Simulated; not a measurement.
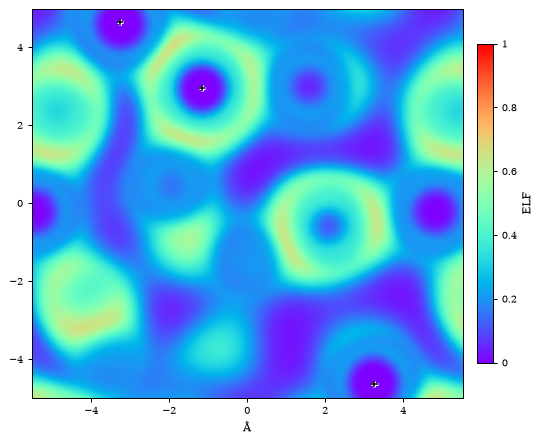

The ELF on a plane through atoms (crosses mark nuclei in the plane).

All numbers below come from an electronic-structure code, DFT PBE, scalar-relativistic, plane waves, PAW.

Candidates:
A. MnS, a = 5.10 Å, b = 5.10 Å, c = 5.10 Å, α = 90.00°, β = 90.00°, γ = 90.00°. Space group Fm-3m; spin-polarised.
B. ZnSb, a = 6.28 Å, b = 7.81 Å, c = 8.22 Å, α = 90.00°, β = 90.00°, γ = 90.00°. Space group Pbca.

Q: Which system is this?

A: Candidate B: ZnSb on the (111) plane of the conventional cell, which holds Zn and Sb. Zn–Sb (2.70 Å): the ELF peaks at about 0.65 between the atoms.

Time and hardware: of two timed runs behind this, the shorter needed 9 s of wall time and the longer 79 s, on 1 to 8 threads of Intel Xeon 6975P-C (Granite Rapids) or Intel Xeon at 2.7 GHz. Shared hosts; development build.
